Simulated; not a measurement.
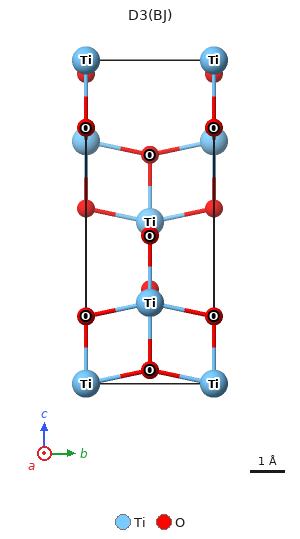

Solid TiO₂ (set up in I4_1/amd), relaxed (cell and atoms) with several dispersion corrections. The picture shows the result with D3(BJ). Style: ball-and-stick. Shown: the conventional cell (2 times the calculation's cell), along the a axis. Lengths and directions refer to the drawn axes.

Computed with an electronic-structure code: PBE, built-in PAW. Settings: plane-wave cutoff 420 eV; k-point mesh 10 × 10 × 10; occupations fermi-dirac; smearing width 0.05 eV; no spin polarisation; cell and atoms relaxed; force threshold 0.01 eV/Å.

```
dispersion correction  volume (Å³/atom)  a (Å)  c (Å)
                   D4                 ?      ?      ?
               D3(BJ)            11.441  3.787  9.571
           D3(BJ)-ATM            11.468  3.789  9.587
                 none            11.664  3.799  9.697
```

### Estimate the missing row from the others, and compare with the calculation.

With D4 the volume falls between D3(BJ) (11.441) and D3(BJ)-ATM (11.468). The calculation gives 11.450 Å³/atom (a = 3.783 Å, c = 9.602 Å). In order of volume: D3(BJ) < D4 < D3(BJ)-ATM < none; the spread is 1.9 %.

Whether another phase lies lower wasn't checked.

Timing: 4 timed runs behind this (inputs of 6 atoms) took 41 to 50 s of wall time each, on 2 threads of Arm Neoverse V2. Of these: PBE cell relaxation, 41 s; PBE+D4 cell relaxation, 47 s; PBE+D3(BJ) cell relaxation, 50 s. This isn't a like-for-like benchmark. The hosts were shared, and the program was a development build.
